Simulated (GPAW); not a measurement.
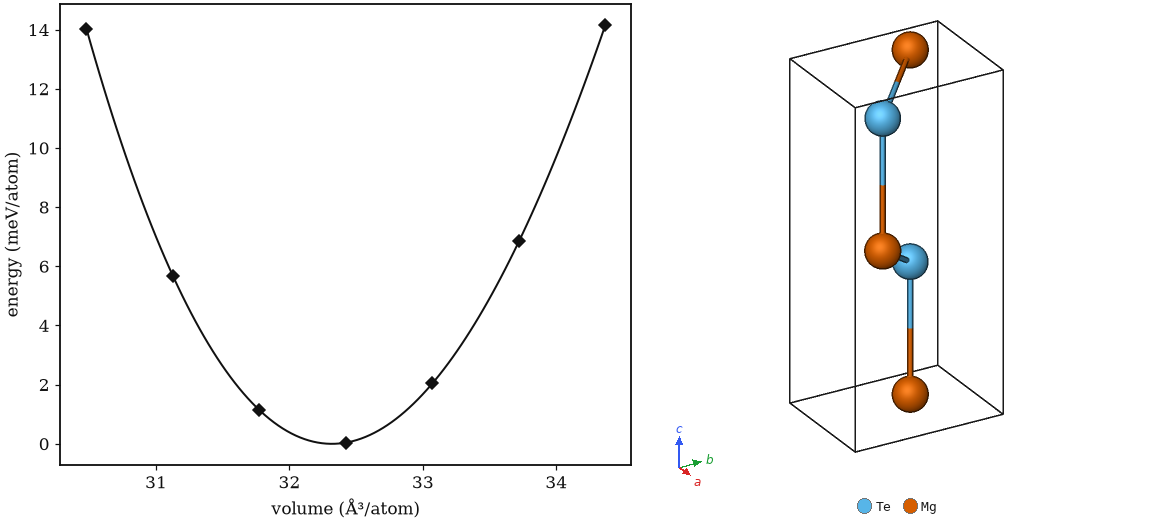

Plotted: energy against volume for MgTe, space group P6_3mc (No. 186). The conventional cell is drawn beside the plot.

Structure:
```yaml
crystal:
  lattice:
    - [4.52000, 0.00000, 0.00000]
    - [-2.26000, 3.91443, 0.00000]
    - [0.00000, 0.00000, 7.33000]
  atoms:
    - { symbol: Te, position: [0.66667, 0.33333, 0.88500] }
    - { symbol: Te, position: [0.33333, 0.66667, 0.38500] }
    - { symbol: Mg, position: [0.66667, 0.33333, 0.50000] }
    - { symbol: Mg, position: [0.33333, 0.66667, 0.00000] }
```

How it was computed, with GPAW 26.7.0: PAW DFT in plane waves, on a grid or in atomic orbitals, no spin polarisation; energies at scaled volumes of the given cell, shape and fractions fixed, counted from the fit's minimum, third-order Birch-Murnaghan fit. Level: LDA.

k mesh 5×5×3; occupations Fermi–Dirac; smearing width 0.05 eV; potentials GPAW PAW data sets (gpaw data 1.2.1); wave cutoff 800 eV; program settings basis pw.

From this curve and the settings, what does the calculation give for the pressure at the same points?

The pressure falls from 2.57 GPa at volume 30.48 Å³/atom to −2.10 GPa at 34.37 Å³/atom, and changes sign near 32.33 Å³/atom.

| volume (Å³/atom) | pressure (GPa) |
| --- | --- |
| 30.48 | 2.57 |
| 31.13 | 1.58 |
| 31.77 | 0.68 |
| 32.42 | −0.12 |
| 33.07 | −0.85 |
| 33.72 | −1.51 |
| 34.37 | −2.10 |

Note: the atomic fractions, and in a volume scan the shape, are frozen while scaling, which makes layered, chain and framework solids too stiff.

The LDA equation of state behind this (4 atoms in its input) took 3.8 min (wall time) on one thread of Arm Neoverse V2. The host was shared, so the time is rough.
